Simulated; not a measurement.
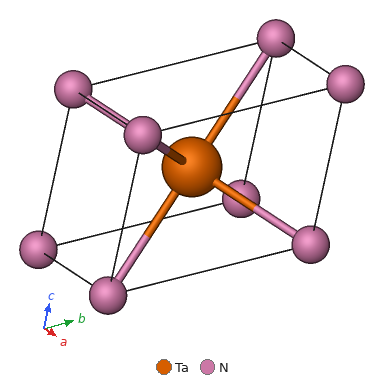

System: TaN, space group Fm-3m (No. 225). The picture shows the cell.

Starting cell:
```
CELL_PARAMETERS angstrom
0.00000 2.17900 2.17900
2.17900 0.00000 2.17900
2.17900 2.17900 0.00000
ATOMIC_POSITIONS crystal
Ta 0.50000 0.50000 0.50000
N 0.00000 0.00000 0.00000
```

How it was computed, with an electronic-structure code: all atoms of one element of a crystal moved along a line, all else fixed, by plane-wave density functional theory with PAW datasets, free energies less that of the undisturbed cell; scalar-relativistic. Level: PBE, no spin polarisation.

- wave cutoff: 420 eV
- k mesh: 18×18×18
- occupations: Gaussian
- smearing width: 0.15 eV
- k shift: (0, 0, 0) (mesh steps)
- start: as given
- moved element: N
- direction: (0, 0, −1) (Cartesian unit vector)

The points at displacement −0.075, −0.025, 0.05 and 0.1 follow from computed ones by symmetry.

What does the calculation give for the energy change and force along the direction (sum over moved atoms) against displacement? The displacement takes the values −0.1000, −0.0750, −0.0500, −0.0250, 0.0000, 0.0125, 0.0250, 0.0375, 0.0500, 0.0625, 0.0750, 0.0875, 0.1000 Å.

The energy rises on both sides of the starting structure, which is therefore the lowest of these points. The energy change is 0.0470 eV/cell at displacement −0.1000 Å and 0.0470 eV/cell at 0.1000 Å; the lowest computed point is at displacement 0.0000 Å (0.0000 eV/cell), in a single well. The force along the direction (sum over moved atoms) falls from 0.98 eV/Å at displacement −0.1000 Å to −0.98 eV/Å at 0.1000 Å, and changes sign near 0.000 Å. The harmonic force constant k (E = k x²/2 near the start) is 9.01 eV/Å².

```json
{"displacement (Å)": "-0.1000", "energy change (eV/cell)": "0.0470", "force along the direction (sum over moved atoms) (eV/Å)": "0.98"}
{"displacement (Å)": "-0.0750", "energy change (eV/cell)": "0.0260", "force along the direction (sum over moved atoms) (eV/Å)": "0.71"}
{"displacement (Å)": "-0.0500", "energy change (eV/cell)": "0.0114", "force along the direction (sum over moved atoms) (eV/Å)": "0.46"}
{"displacement (Å)": "-0.0250", "energy change (eV/cell)": "0.0028", "force along the direction (sum over moved atoms) (eV/Å)": "0.23"}
{"displacement (Å)": "0.0000", "energy change (eV/cell)": "0.0000", "force along the direction (sum over moved atoms) (eV/Å)": "0.00"}
{"displacement (Å)": "0.0125", "energy change (eV/cell)": "0.0007", "force along the direction (sum over moved atoms) (eV/Å)": "-0.11"}
{"displacement (Å)": "0.0250", "energy change (eV/cell)": "0.0028", "force along the direction (sum over moved atoms) (eV/Å)": "-0.23"}
{"displacement (Å)": "0.0375", "energy change (eV/cell)": "0.0064", "force along the direction (sum over moved atoms) (eV/Å)": "-0.34"}
{"displacement (Å)": "0.0500", "energy change (eV/cell)": "0.0114", "force along the direction (sum over moved atoms) (eV/Å)": "-0.46"}
{"displacement (Å)": "0.0625", "energy change (eV/cell)": "0.0179", "force along the direction (sum over moved atoms) (eV/Å)": "-0.58"}
{"displacement (Å)": "0.0750", "energy change (eV/cell)": "0.0260", "force along the direction (sum over moved atoms) (eV/Å)": "-0.71"}
{"displacement (Å)": "0.0875", "energy change (eV/cell)": "0.0357", "force along the direction (sum over moved atoms) (eV/Å)": "-0.84"}
{"displacement (Å)": "0.1000", "energy change (eV/cell)": "0.0470", "force along the direction (sum over moved atoms) (eV/Å)": "-0.98"}
```

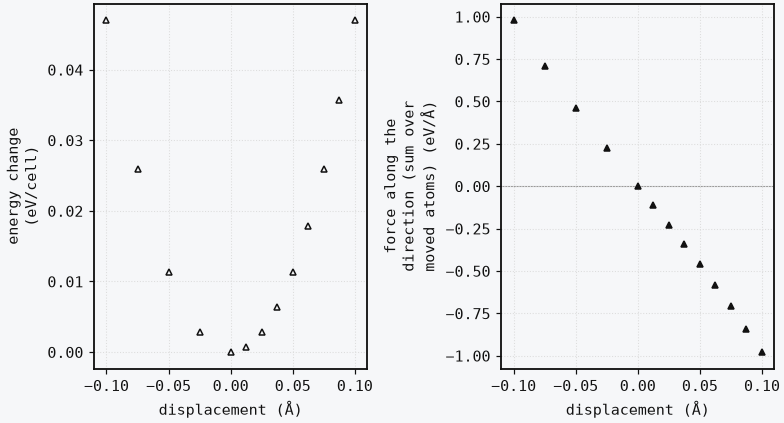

Caveats: reference crystal is not relaxed.

Time and hardware: 8 of the runs behind this (PBE single point; inputs of 2 atoms) needed 4.3 to 11 s of wall time each (median 8 s), on one thread of Intel Xeon 6975P-C (Granite Rapids) or Intel Xeon Platinum 8488C (Sapphire Rapids). Launch command: `dft run input.yaml --threads 1 --pin off --max-ram 2560MiB --backend cpu --events-out ev --progress --plain --runs-dir out`. The hosts were shared, so the times are rough. The program was a development build.
